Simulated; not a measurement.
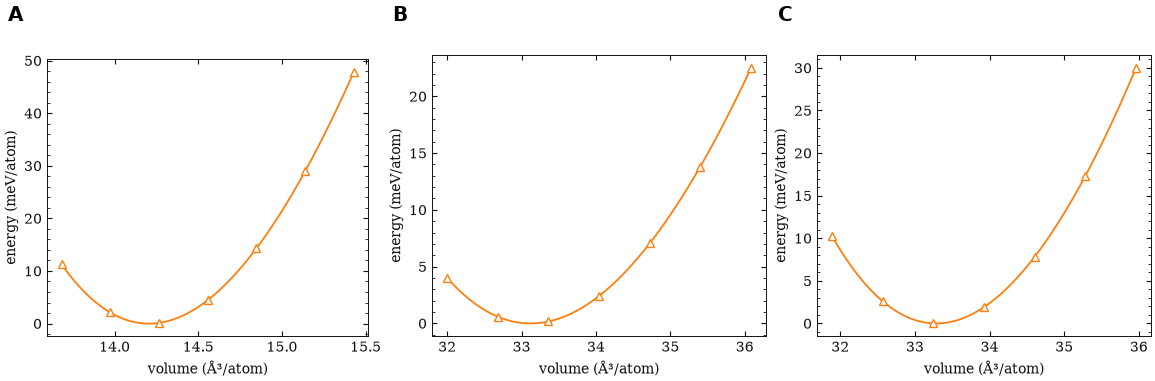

Each panel shows the energy against volume for one of these solids: CuAu, P4/mmm (No. 123); MgI₂, P-3m1 (No. 164); Te, P3_121 (No. 152).

How it was computed, with an electronic-structure code: all-electron LAPW DFT, no spin polarisation; energies at scaled volumes of the given cell, shape and fractions fixed, counted from the fit's minimum, third-order Birch-Murnaghan fit. Level: PBEsol.

### Which panel belongs to which solid?

A is CuAu (energy from 0.13 meV/atom to 47.82 meV/atom, V0 14.21 Å³/atom, B0 174 GPa); B is MgI₂ (energy from 0.17 meV/atom to 22.47 meV/atom, V0 33.12 Å³/atom, B0 31.8 GPa); C is Te (energy from 0.01 meV/atom to 29.97 meV/atom, V0 33.28 Å³/atom, B0 51.7 GPa).

For CuAu, limits of the calculation: spin-orbit coupling left out, heavy elements; the atomic fractions, and in a volume scan the shape, are frozen while scaling, which makes layered, chain and framework solids too stiff.

For MgI₂, limits of the calculation: the atomic fractions, and in a volume scan the shape, are frozen while scaling, which makes layered, chain and framework solids too stiff.

For Te, limits of the calculation: the atomic fractions, and in a volume scan the shape, are frozen while scaling, which makes layered, chain and framework solids too stiff.

Time and hardware: 3 timed runs behind this (PBEsol equation of state; inputs of 2 to 3 atoms) needed 41 s to 3.3 min of wall time each, on 1 to 2 threads of various Arm Neoverse and Intel Xeon processors. The hosts were shared, so the times are rough. The program was a development build.
